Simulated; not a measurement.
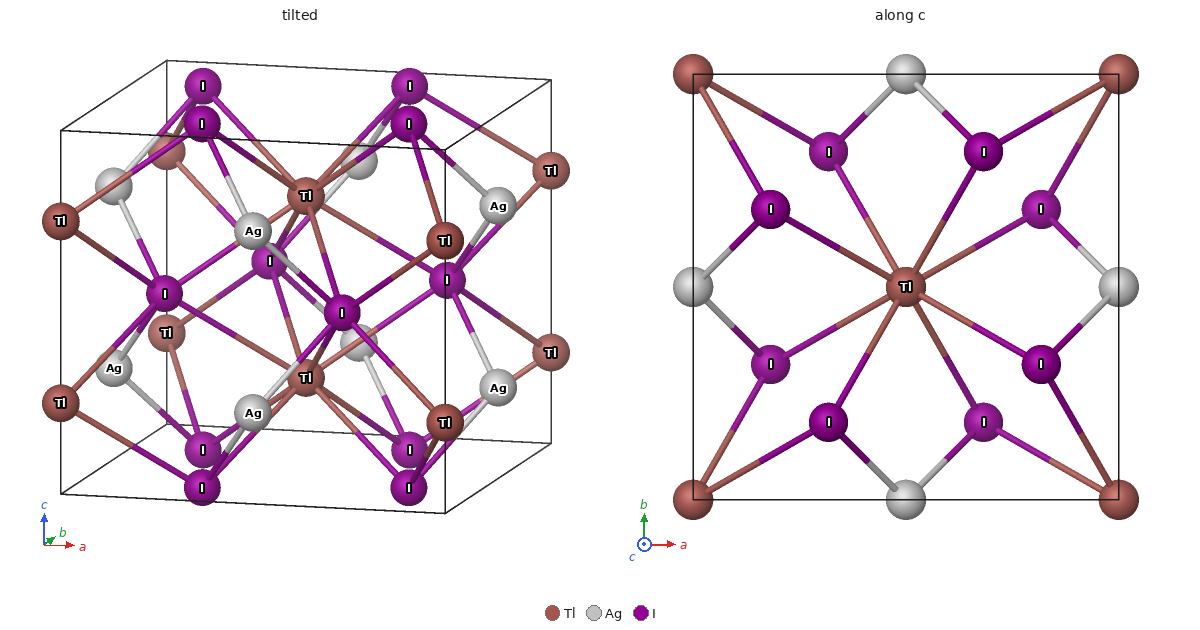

The image is a ball-and-stick drawing of a crystal, viewed slightly off an axis and along the c axis. Lines trace the edges of the conventional unit cell.

TlAgI$_{2}$, space group I4/mcm (No. 140), a = 8.278 Å, b = 8.278 Å, c = 7.681 Å, α = 90.00°, β = 90.00°, γ = 90.00°. The model was built from a structure as deposited in the Crystallography Open Database. Earlier steps of the study may have refined or changed the cell and positions. The program was used for an electronic-structure calculation on it.

This one geometry was computed with an electronic-structure code (DFT, plane waves, PAW) at five levels of theory: HSE06, PBE with spin-orbit coupling, PBE0, r2SCAN and PBE.

Question: How does the band gap change with the level of theory?

Answer: PBE with spin-orbit coupling: a gap of 1.15 eV, direct; PBE: a gap of 1.43 eV, direct; r2SCAN: a gap of 1.81 eV, direct; HSE06: a gap of 2.03 eV, direct; PBE0: a gap of 2.65 eV, direct.

Question: Collect the results in a table.

Answer:
| level | cutoff (eV) | k-mesh of the run's cell | gap (eV) | pressure (GPa) |
| --- | --- | --- | --- | --- |
| HSE06 | 420 | 4×4×4 | 2.03 | 1.4 |
| PBE with spin-orbit coupling | 420 | 4×4×4 | 1.15 | 1.5 |
| PBE0 | 420 | 4×4×4 | 2.65 | 1.3 |
| r2SCAN | 500 | 4×4×4 | 1.81 | 1.1 |
| PBE | 420 | 4×4×4 | 1.43 | 1.6 |

Gaps are taken on the k-mesh or band path of each run.

Timing: 5 timed runs behind this (inputs of 8 atoms) took 16 s to 2.5 min of wall time each (median 18 s), on 2 threads of AMD EPYC 7R13 (Zen 3), plus one NVIDIA H100 GPU for 3 of the runs. For example: r2SCAN single point, 16 s on 2 threads; PBE0 single point, 2.5 min on one NVIDIA H100 GPU, with 2 threads. This isn't a like-for-like benchmark. The hosts were shared, so the times are rough. The program was a development build.
